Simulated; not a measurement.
**Energy of SiO$_{2}$ along an even scaling of the cell**

System: SiO$_{2}$ (P4₂/mnm, 6 atoms in the cell).
Method: DFT, PBEsol, all-electron LAPW, scalar-relativistic, no spin polarisation.

The 8 runs differ only in the geometry, by an even scaling of the cell at fixed fractional positions. The structure derives from an entry of the Crystallography Open Database.

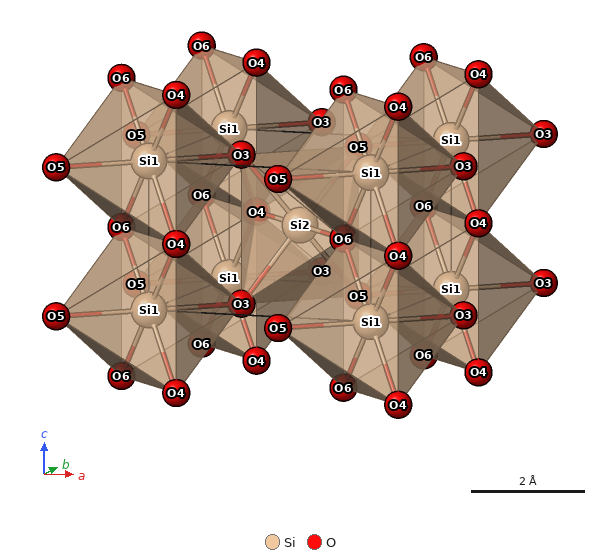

Figure 1. The structure of run 5 (polyhedral view of the cell of the calculation, seen slightly off an axis; polyhedra are completed across the faces of the cell; atoms are numbered from 1 in the order of the input).

### Input of run 5
```yaml
crystal:
  lattice:
    - [4.1939874774, 0.0, 0.0]
    - [0.0, 4.1939874774, 0.0]
    - [0.0, 0.0, 2.676663188]
  atoms:
    - { symbol: Si, position: [0.0, 0.0, 0.0] }
    - { symbol: Si, position: [0.5, 0.5, 0.5] }
    - { symbol: O, position: [0.3067, 0.3067, 0.0] }
    - { symbol: O, position: [0.1933, 0.8067, 0.5] }
    - { symbol: O, position: [0.6933, 0.6933, 0.0] }
    - { symbol: O, position: [0.8067, 0.1933, 0.5] }
kpoints:
  mp_grid: { grid: [6, 6, 9] }
  band_path:
    path:
      - [0.0, 0.0, 0.0]
      - [0.0, 0.5, 0.0]
      - [0.5, 0.5, 0.0]
      - [0.0, 0.0, 0.0]
      - [0.0, 0.0, 0.5]
      - [0.0, 0.5, 0.5]
      - [0.5, 0.5, 0.5]
      - [0.0, 0.0, 0.5]
      - [0.0, 0.5, 0.0]
    npoints: 5
scf:
  occupations: { method: fermi_dirac, width: 0.03 }
hamiltonian:
  xc: pbesol
  pseudopotentials: { kind: all_electron, lapw: { basis_error: 0.001 } }
output:
  forces: true
  stress: true
  eigenvalues: true
```

Command:
```bash
dft run input.yaml --threads 2 --pin off --max-ram 8192MiB --backend cpu --events-out ev --progress --plain --runs-dir out
```

Lattice vectors (Å) and fractional positions of run 5:
```
   4.193987    0.000000    0.000000
   0.000000    4.193987    0.000000
   0.000000    0.000000    2.676663
Si  0.000000  0.000000  0.000000
Si  0.500000  0.500000  0.500000
O   0.306700  0.306700  0.000000
O   0.193300  0.806700  0.500000
O   0.693300  0.693300  0.000000
O   0.806700  0.193300  0.500000
```

Run 7 differs from it as follows:
```diff
-    - [4.1939874774, 0.0, 0.0]
-    - [0.0, 4.1939874774, 0.0]
-    - [0.0, 0.0, 2.676663188]
+    - [4.2351076239, 0.0, 0.0]
+    - [0.0, 4.2351076239, 0.0]
+    - [0.0, 0.0, 2.7029066575]
```

### Results, with one run withheld

```tsv
run	volume per atom (Å³)	free energy per atom, from the lowest run given (meV)	pressure (GPa)	gap on the mesh (eV)
1	7.303	44.61	27.22	6.72
2	7.458	22.45	18.64	6.33
3	7.614	8.20	10.89	5.95
4	7.691	3.80	7.30	5.77
5	7.847	0.00	0.65	5.41
6	7.925	0.44	−2.42	5.24
7	8.080	?	?	?
8	8.235	16.02	−13.27	4.58
```

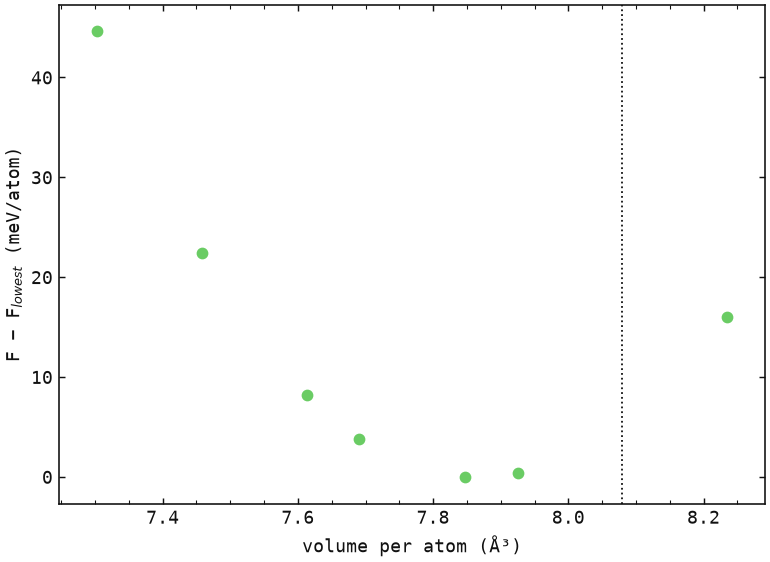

Figure 2. Free energy per atom of the runs given; the dotted line marks run 7.

Fit the runs given and predict run 7.

A cubic polynomial in V^(−2/3) (the Birch–Murnaghan form), fitted to the 7 runs given, misses them by at most 0.03 meV per atom. With x = V^(−2/3) − 0.25610 Å⁻², it reads F = 2.7608 + 1748 x + 2.7375e+05 x² + 97773 x³ (meV per atom). At run 7 it gives 5.62 meV per atom, and the run itself gives 5.60. The slope of the fit gives a pressure −dF/dV of −8.14 GPa there, and the run prints −8.12 GPa. The fit has its minimum at 7.863 Å³ per atom, where V d²F/dV² gives 316 GPa. Cell shape and fractional positions are held, so this is the stiffness under even scaling; the relaxed bulk modulus wasn't computed. The gap on the mesh goes, without turning, from 6.72 eV in run 1 to 4.58 eV in run 8; run 7 has 4.90 eV. These are gaps of this functional on this mesh, which can miss the band edges; they aren't the measured gap.

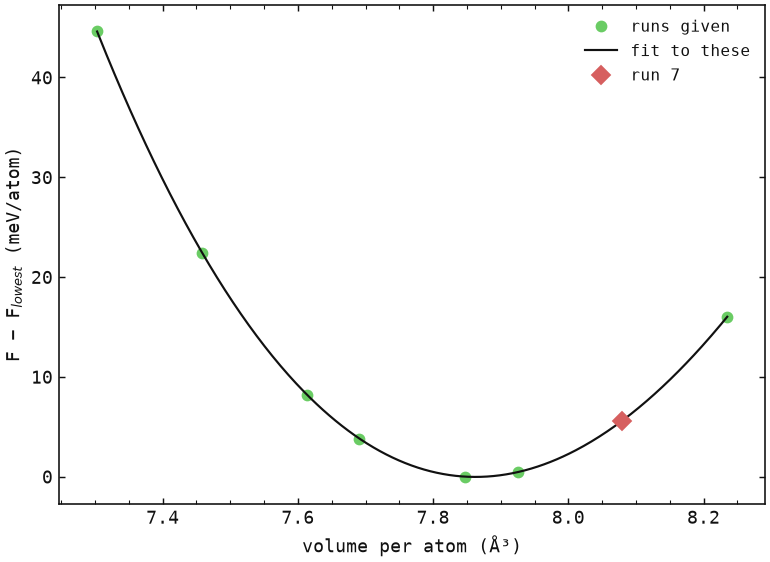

Figure 3. The fit and the withheld run.

### Output, shortened to warnings, some set-up lines, iterations and results (run 7)
```
Basis set: ecut = 446.4413791477347 eV, 1057 PW (Γ), exchange–correlation at level 2
Symmetry: 16 space group operations
k-points: 50 of 324
Initial density: superposition of atomic densities (chi_scale 0.1, normalization cell, long waves kept (reshape's long-wave potential 0.01 eV rms))
[...]
SCF iter   1: F=—  HF=-23933.849698 eV  |F-HF|=—  |Δ(HF+E_count)|=         —  Δρ=1.40e-1  dr2=7.79e0  ethr=1.39e-2  ⟨swp⟩=2.0  Hψ=11687  notcnv=0
SCF iter   2: F=—  HF=-23929.602243 eV  |F-HF|=—  |Δ(HF+E_count)|=    4.25e0  Δρ=3.43e-2  dr2=3.51e-1  ethr=6.27e-4  ⟨swp⟩=2.4  Hψ=8892  notcnv=0
SCF iter   3: F=—  HF=-23929.544036 eV  |F-HF|=—  |Δ(HF+E_count)|=         —  Δρ=2.66e-2  dr2=2.66e-1  ethr=6.26e-4  ⟨swp⟩=2.0  Hψ=5152  notcnv=0
SCF iter   4: F=—  HF=-23929.534693 eV  |F-HF|=—  |Δ(HF+E_count)|=   9.34e-3  Δρ=9.90e-3  dr2=3.33e-2  ethr=4.76e-4  ⟨swp⟩=2.0  Hψ=5113  notcnv=0
SCF iter   5: F=—  HF=-23929.533471 eV  |F-HF|=—  |Δ(HF+E_count)|=   1.22e-3  Δρ=2.31e-3  dr2=1.93e-3  ethr=5.95e-5  ⟨swp⟩=2.3  Hψ=5152  notcnv=0
SCF iter   6: F=—  HF=-23929.533594 eV  |F-HF|=—  |Δ(HF+E_count)|=   1.23e-4  Δρ=3.29e-4  dr2=4.67e-5  ethr=3.45e-6  ⟨swp⟩=2.0  Hψ=4869  notcnv=0
SCF iter   7: F=—  HF=-23929.533603 eV  |F-HF|=—  |Δ(HF+E_count)|=   8.45e-6  Δρ=2.00e-5  dr2=2.28e-7  ethr=8.34e-8  ⟨swp⟩=2.1  Hψ=4854  notcnv=0
SCF iter   8: F=-23929.533603 eV  HF=-23929.533603 eV  |F-HF|=1.51e-8  |Δ(HF+E_count)|=   2.31e-8  Δρ=5.73e-6  dr2=1.47e-8  ethr=4.08e-10  ⟨swp⟩=3.0  Hψ=5449  notcnv=0
SCF 1 converged in 8 iterations: F = -23929.533603 eV  dr2 = 1.47e-8
NSCF: frozen V_eff on 41 k-points
SCF converged after 8 iterations
Free energy (F): -23929.533603 eV
Harris-Foulkes:  -23929.533603 eV  (|F-HF|=1.51e-8)
Internal energy: -23929.533603 eV  (E = F + TS)
E sigma→0 (E₀):  -23929.533603 eV
Fermi energy:    13.391627 eV
--- Per-component energies (eV) ---
  E_band       = -5297.564245
  E_kinetic    = 23944.309507
  E_xc         = -2020.172621
  E_electrostatic = -45853.670489  (all electrons and nuclei)
  E_smearing   = -0.000000  (= −TS)
  E_closure    = 0.000000  (closes the sum)
  E_atoms      = -23880.500076  (free atoms, spherical and without spin; not in F)
  Σ components = -23929.533603   (vs F -23929.533603, Δ=0.00e0)
  Basis errors (estimates in eV, not in F): energy 4.9e-4 per atom: plane waves 4.5e-4 (2.7e-4 summed), levels above the bands 5.3e-134, relativity 5.8e-8, radial functions 4.6e-5, core shells 5.0e-12; eigenvalues (radial functions only) 2.4e-6; not estimated: angular momenta, meshes, grids; target …
--- Forces (eV/Å), atoms counted from 1 ---
  atom   1  Si     0.00000000    -0.00000000     0.00000000
  atom   2  Si     0.00000000     0.00000000     0.00000000
  atom   3  O      0.05485757     0.05485757     0.00000000
  atom   4  O     -0.05485757     0.05485757     0.00000000
  atom   5  O     -0.05485757    -0.05485757     0.00000000
  atom   6  O      0.05485757    -0.05485757     0.00000000
  max |Σ_I F_I| component: 6.94e-18 eV/Å
--- Stress (GPa, compression-positive) ---
       -7.392221       0.000000       0.000000
        0.000000      -7.392221       0.000000
        0.000000       0.000000      -9.589911
  P = ⅓ Tr σ = -8.1248 GPa (-81.248 kbar)
```

Time and hardware: 8 timed runs behind this (inputs of 6 atoms) took 21 to 26 s of wall time each (median 23 s), on 2 threads of Intel Xeon Platinum 8488C (Sapphire Rapids). The hosts were shared, so the times are rough. The program was a development build.
